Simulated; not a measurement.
Sn5HO (slab)

Input file:

```
crystal:
  lattice:
    - [3.2346532658, 0.0, 0.0]
    - [0.0, 5.0677589074, 0.0]
    - [0.0, 0.0, 26.3493065316]
  atoms:
    - { symbol: Sn, position: [0.5, 0.5, 0.322589135] }
    - { symbol: Sn, position: [0.0, 0.0, 0.3839693701] }
    - { symbol: Sn, position: [0.5, 0.5, 0.4394881985] }
    - { symbol: Sn, position: [0.0, 0.0, 0.5067941868] }
    - { symbol: Sn, position: [0.5, 0.5, 0.5551121164] }
    - { symbol: O, position: [0.5, 0.5, 0.6332925421] }
    - { symbol: H, position: [0.6234342798, 0.5047758807, 0.6666900054] }
basis:
  ecutwfc: 420
kpoints:
  mp_grid: { grid: [9, 6, 1] }
hamiltonian:
  xc: pbesol
scf:
  occupations: { method: gaussian, width: 0.1 }
output:
  forces: true
  eigenvalues: true
  write_density: true
  write_potential: true
  elf: true
  volumetric_format: npy
relax:
  adjacent_minimum: "off"
  f_tol: 0.03
  max_steps: 70
  constraints: [{ sites: [0, 1] }]
efield:
  axis: 3
  dipole_correction: true
  ramp_width: 0.04
```

Command:

```sh
dft run input.yaml --threads 2 --pin off --max-ram 5120MiB --backend cpu --events-out ev --progress --plain --runs-dir out
```

The fields are those of the run's last geometry, not of the input's.

Computed without spin polarisation.

Level of theory: DFT PBEsol, scalar-relativistic, plane waves, PAW.

In a PAW calculation such maps are meaningful between the atoms, not at the nuclei.

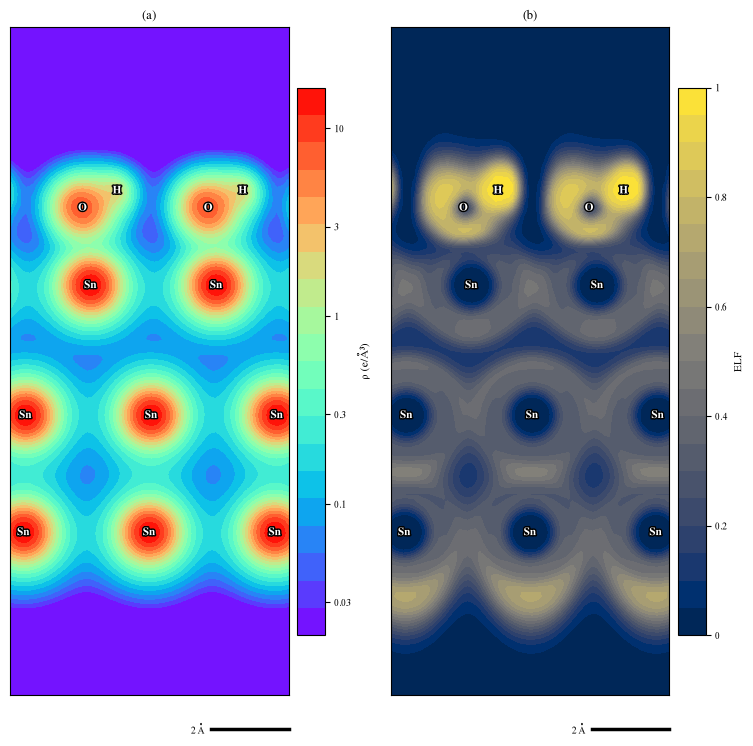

Figure 1. (a) valence charge density (pseudo); (b) ELF on the (010) plane of the calculation cell, a cut from vacuum to vacuum.

Q: Read the bonding off the picture.

A:
- Atoms in the plane: Sn, O and H.
- O–H (0.98 Å): ρ at the midpoint is about 3.6 e/Å³; the ELF climbs to about 1 towards the hydrogen, as it does in any bond to H (a covalent bond by its length).
- Sn–O (2.00 Å): ρ at the midpoint is about 0.77 e/Å³; the ELF peaks at about 0.80 in the valence shell of O, 0.6 Å from its nucleus, and is about 0.25 at the midpoint; no shared electron pair shows on this line.
- The density dies away to nearly zero in the vacuum.
- The ELF also peaks beside O, away from the bonds: lone-pair regions.

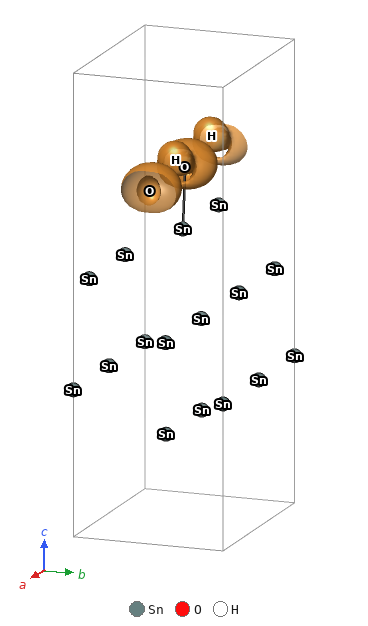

Figure 2. Isosurface of the ELF at 0.75 (orange), seen slightly off an axis. Only the valence region is drawn (cores and ρ < 0.01 e/Å³ removed). Sticks mark near contacts.

Q: Describe the localisation domains.

A: The surface consists of one joined region spread over several atoms (H, O), in which their bonds and any lone pairs are merged, counted in one cell of 7 atoms. Counts are for one cell; the picture repeats the cell along the surface.

Q: Metal or insulator at this level of theory?

A: It has no gap at the Fermi level in this calculation.

The PBEsol relaxation behind this (7 atoms in its input) needed 7.2 min (wall time) on 2 threads of Intel Xeon Platinum 8559C (Emerald Rapids), with a peak memory of 0.92 GiB. The host was shared with other jobs. The program was a development build.
